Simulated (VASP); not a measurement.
## What a change does: geometry relaxation on BN

System: BN (R3m, 2 atoms in the cell).
Method of the first run: Kohn-Sham DFT of a periodic cell, PBE with D3, VASP PAW PBE potentials, recommended, no spin polarisation (VASP 6.6.1).

The structure derives from a Materials Project entry. 

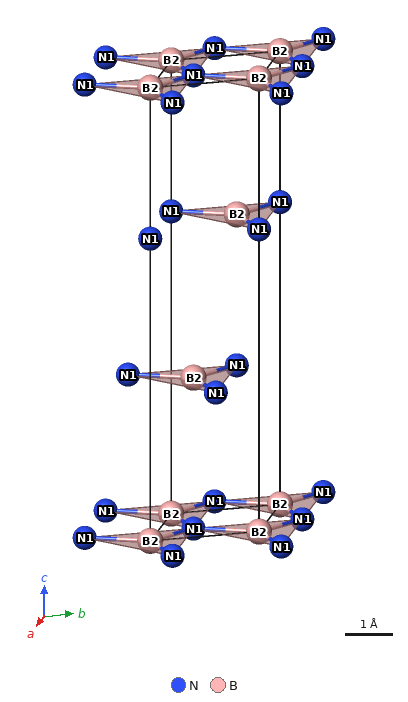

Fig. 1: The starting structure (polyhedral view of the cell 3 times as large as that of the calculation, set on its symmetry axes, seen slightly off an axis; polyhedra are completed across the faces of the cell; atoms are numbered from 1 in the order of the input).

INCAR, the first run:
```
SYSTEM = BN
ALGO = Normal
EDIFF = 1E-6
EDIFFG = -0.01
ENCUT = 600
GGA = PE
IBRION = 2
ISIF = 3
ISMEAR = -1
IVDW = 11
LASPH = .TRUE.
LCHARG = .FALSE.
LREAL = .FALSE.
LWAVE = .FALSE.
NELM = 80
NSW = 60
PREC = Accurate
SIGMA = 0.05
```

KPOINTS, the first run:
```
k-points
0
G
  12 12 12
  0 0 0
```

POSCAR, the first run:
```
BN
1.0
    1.2511217832      0.7223354983      3.3729344033
   -1.2511217832      0.7223354983      3.3729344033
    0.0000000000     -1.4446709966      3.3729344033
N B
1 1
Direct
    0.6672382000      0.6672382000      0.6672382000
    0.0003288000      0.0003288000      0.0003288000
```

Launched with:
```bash
cat potpaw_PBE.64/N/POTCAR potpaw_PBE.64/B/POTCAR > POTCAR
mpirun -np 1 vasp_std > vasp.out
```

Hardware: 1 thread of Intel Xeon (Sapphire Rapids), 64 GiB of memory available, shared host.

OSZICAR and lines of OUTCAR (the first run):
```
N       E                     dE             d eps       ncg     rms          rms(c)
DAV:   1     0.174460647268E+02    0.17446E+02   -0.52028E+03  3072   0.105E+03
DAV:   2    -0.188355866652E+02   -0.36282E+02   -0.35013E+02  4104   0.196E+02
DAV:   3    -0.193802670108E+02   -0.54468E+00   -0.54468E+00  3704   0.294E+01
DAV:   4    -0.193816733358E+02   -0.14063E-02   -0.14063E-02  4912   0.126E+00
DAV:   5    -0.193816736593E+02   -0.32349E-06   -0.32348E-06  3664   0.164E-02    0.797E+00
DAV:   6    -0.177808262619E+02    0.16008E+01   -0.64570E+00  4352   0.185E+01    0.368E+00
DAV:   7    -0.176224386052E+02    0.15839E+00   -0.21708E-01  4224   0.403E+00    0.217E+00
[...]
DAV:   5    -0.175844694036E+02    0.18722E-05   -0.10507E-05  3720   0.273E-02    0.851E-03
DAV:   6    -0.175844695186E+02   -0.11503E-06   -0.98374E-07  3608   0.910E-03
   2 F= -.17771553E+02 E0= -.17771553E+02  d E =0.205599E-02
       N       E                     dE             d eps       ncg     rms          rms(c)
DAV:   1    -0.175873033087E+02   -0.28339E-02   -0.76837E-02  3992   0.295E+00    0.279E-01
DAV:   2    -0.175860084436E+02    0.12949E-02   -0.51696E-03  3528   0.574E-01    0.109E-01
DAV:   3    -0.175858442892E+02    0.16415E-03   -0.26317E-04  4024   0.147E-01    0.449E-02
DAV:   4    -0.175857946861E+02    0.49603E-04   -0.77770E-05  4416   0.733E-02    0.945E-03
DAV:   5    -0.175857945271E+02    0.15901E-06   -0.44033E-06  3512   0.178E-02
   3 F= -.17774380E+02 E0= -.17774380E+02  d E =-.771724E-03
[... from OUTCAR:]
  energy without entropy =      -17.58579453  energy(sigma->0) =      -17.58579453
 E-fermi :   3.1977     XC(G=0):  -9.9641     alpha+bet :-10.7661
  external pressure =       -0.47 kB  Pullay stress =        0.00 kB
  free  energy   TOTEN  =       -17.7743803748 eV
  energy  without entropy=      -17.7743803748  energy(sigma->0) =      -17.77438037
```

The input of the second run differs as follows (lines with − go, lines with + come):
```diff
-EDIFFG = -0.01
+EDIFFG = -0.005
-IVDW = 11
+IVDW = 13
-NELM = 80
-NSW = 60
+NELM = 100
+NSW = 40
```

What does this change do to the results?

The total energies belong to different models, so their difference says nothing on which is more stable or more accurate. The gap on the mesh goes from 4.27 to 4.18 eV. The volume per atom goes from 9.19 to 8.80 Å³. The SCF takes 66 iterations over all geometry steps against 23. On the same kind of shared host the second run took about 2.2 times as long.

OSZICAR and lines of OUTCAR (the second run):
```
N       E                     dE             d eps       ncg     rms          rms(c)
DAV:   1     0.174460647268E+02    0.17446E+02   -0.52028E+03  3072   0.105E+03
DAV:   2    -0.188355866652E+02   -0.36282E+02   -0.35013E+02  4104   0.196E+02
DAV:   3    -0.193802670108E+02   -0.54468E+00   -0.54468E+00  3704   0.294E+01
DAV:   4    -0.193816733358E+02   -0.14063E-02   -0.14063E-02  4912   0.126E+00
DAV:   5    -0.193816736593E+02   -0.32349E-06   -0.32348E-06  3664   0.164E-02    0.797E+00
DAV:   6    -0.177808262619E+02    0.16008E+01   -0.64570E+00  4352   0.185E+01    0.368E+00
DAV:   7    -0.176224386052E+02    0.15839E+00   -0.21708E-01  4224   0.403E+00    0.217E+00
[...]
DAV:   3    -0.175727520863E+02    0.54018E-05   -0.92683E-06  3968   0.274E-02    0.801E-03
DAV:   4    -0.175727503167E+02    0.17696E-05   -0.22704E-06  3912   0.135E-02    0.182E-03
DAV:   5    -0.175727502129E+02    0.10384E-06   -0.17368E-07  1552   0.375E-03
  10 F= -.17903118E+02 E0= -.17903118E+02  d E =0.725630E-04
       N       E                     dE             d eps       ncg     rms          rms(c)
DAV:   1    -0.175724782406E+02    0.27208E-03   -0.32438E-03  3464   0.600E-01    0.427E-02
DAV:   2    -0.175724487988E+02    0.29442E-04   -0.12883E-04  3840   0.961E-02    0.169E-02
DAV:   3    -0.175724455692E+02    0.32297E-05   -0.66858E-06  3944   0.233E-02    0.683E-03
DAV:   4    -0.175724448780E+02    0.69121E-06   -0.16228E-06  3448   0.114E-02
  11 F= -.17903192E+02 E0= -.17903192E+02  d E =-.158832E-05
[... from OUTCAR:]
  energy without entropy =      -17.57244488  energy(sigma->0) =      -17.57244488
 E-fermi :   3.5487     XC(G=0): -10.2485     alpha+bet :-11.2460
  external pressure =        0.08 kB  Pullay stress =        0.00 kB
  free  energy   TOTEN  =       -17.9031922580 eV
  energy  without entropy=      -17.9031922580  energy(sigma->0) =      -17.90319226
```

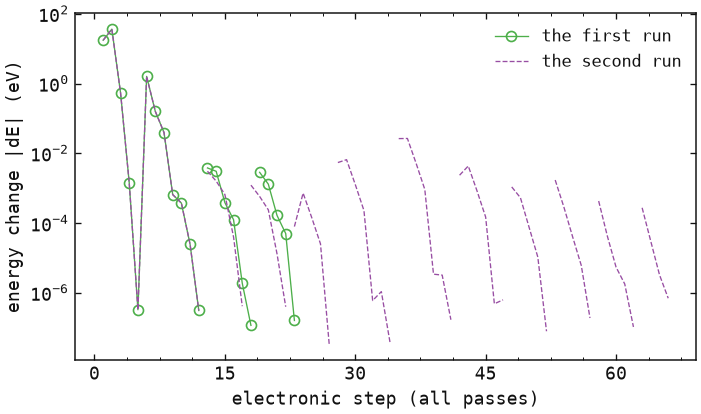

Fig. 2: Convergence of the two runs: energy change |dE| against the electronic step. A break in a curve parts two SCF passes. The first run takes 23 steps in all, and the second run takes 66.

The two runs side by side:

```tsv
quantity	the first run	the second run
outcome	converged	converged
free energy per atom (eV)	−8.8872	−8.9516
gap on the mesh (eV)	4.27	4.18
pressure (GPa)	−0.05	0.01
volume per atom (Å³)	9.19	8.80
largest force (eV/Å)	0.000	0.001
SCF iterations	23	66
irreducible k-points	189	189
```

Wall times with 2 atoms in the input: PBE+D3 cell relaxation, 2 min; PBE+D4 cell relaxation, 4.3 min. They ran on one MPI rank of Intel Xeon Platinum 8488C (Sapphire Rapids). This isn't a like-for-like benchmark. The machines were shared with other jobs, which can slow a run.
